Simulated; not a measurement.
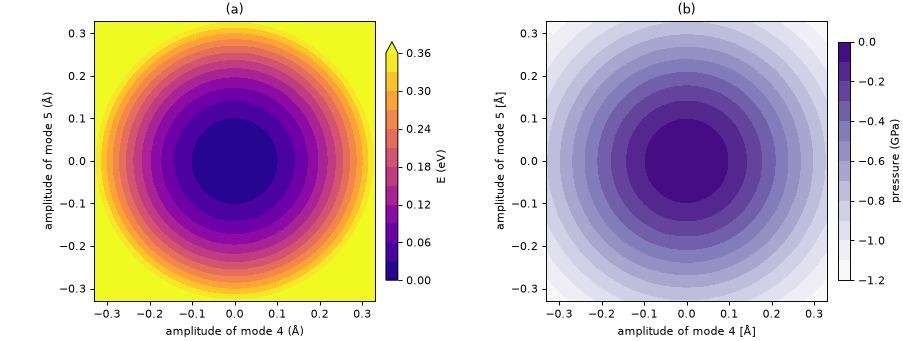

Ge (P6_3/mmc, No. 194; 8 atoms in the cell). The energy is mapped over two normal modes frozen in (zone-centre modes of the 8-atom cell of this scan, which folds in the wave vector (0, 1/2, 0) of the primitive cell). First axis: amplitude of mode 4 (51 cm⁻¹), largest displacement. Second axis: amplitude of mode 5 (51 cm⁻¹), largest displacement. Nothing is relaxed (the cell and all other modes fixed). The scan uses a 9 × 9 grid; 25 points were computed and 56 follow by symmetry. Points are written as (first, second). Energies: eV per cell, counted from the lowest grid point. 48 points of the grid have a gap on the k-mesh. The calculation used an electronic-structure code, DFT PBEsol, scalar-relativistic, plane waves, PAW. Settings: cutoff 420 eV, k-mesh 10×6×6 in the order of the run's cell vectors, gaussian smearing 0.15 eV, no spin polarisation.

Panel (a) is the energy; panel (b) is the computed pressure, in GPa.

Drawn: filled contours, one colour for all values above the top of the scale. Between grid points the surface is interpolated.

### How does the pressure vary over the map, and what is it at the lowest grid point?

It runs from −1.18 GPa at (−0.330 Å, −0.330 Å) to 0.00 GPa at (0.000 Å, 0.000 Å). At the lowest grid point, (0.000 Å, 0.000 Å), it is 0.00 GPa.

```csv
"second ↓, first →",−0.330,−0.247,−0.165,−0.083,0.000,0.083,0.165,0.247,0.330
0.330,−1.18,−1.06,−0.93,−0.84,−0.81,−0.84,−0.93,−1.06,−1.18
0.247,−1.06,−0.88,−0.70,−0.58,−0.53,−0.58,−0.70,−0.88,−1.06
0.165,−0.94,−0.70,−0.48,−0.33,−0.27,−0.33,−0.48,−0.70,−0.94
0.083,−0.85,−0.58,−0.33,−0.14,−0.07,−0.14,−0.33,−0.58,−0.85
0.000,−0.81,−0.53,−0.27,−0.07,0.00,−0.07,−0.27,−0.53,−0.81
−0.083,−0.85,−0.58,−0.33,−0.14,−0.07,−0.14,−0.33,−0.58,−0.85
−0.165,−0.94,−0.70,−0.48,−0.33,−0.27,−0.33,−0.48,−0.70,−0.94
−0.247,−1.06,−0.88,−0.70,−0.58,−0.53,−0.58,−0.70,−0.88,−1.06
−0.330,−1.18,−1.06,−0.93,−0.84,−0.81,−0.84,−0.93,−1.06,−1.18
```

PAW datasets: the set soft_1.

Time and hardware: a run of the calculation behind this (8 atoms in its input) took 22 min of wall time on 4 threads of Arm Neoverse V1. Command: `dft run input.yaml --threads 4 --pin off --max-ram 8192MiB --backend cpu --events-out ev --progress --plain --runs-dir out`. The host was shared with other jobs. The program was a development build.
